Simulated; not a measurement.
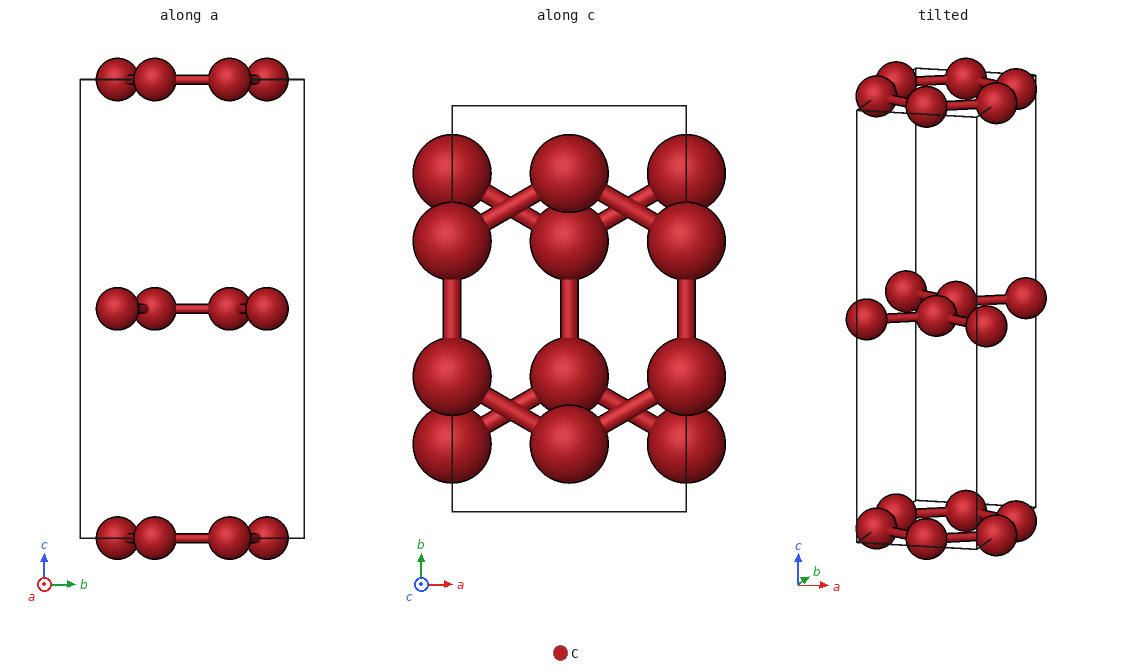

A ball-and-stick rendering, viewed along the a axis, along the c axis and slightly off an axis. Atoms at the boundary of the conventional unit cell (the box) are drawn once for each face, edge or corner they touch.

The element is carbon. Space group: Fmmm (No. 69). Lattice: face-centred orthorhombic. The cell holds eight atoms. The coordination shell of C holds three C in a trigonal planar arrangement. The contacts within bonding distance build C layers parallel to (001).

The cell started as a structure listed in the Materials Project. The atoms were relaxed in a fixed cell with DFT PBE, scalar-relativistic, plane waves, PAW.

The PBE elastic-constant run behind this (4 atoms in its input) took 17 min on one thread of Intel Xeon at 2.5 GHz (Skylake/Cascade Lake), with a peak memory of 0.7 GiB. The host was shared with other jobs. The program was a development build.
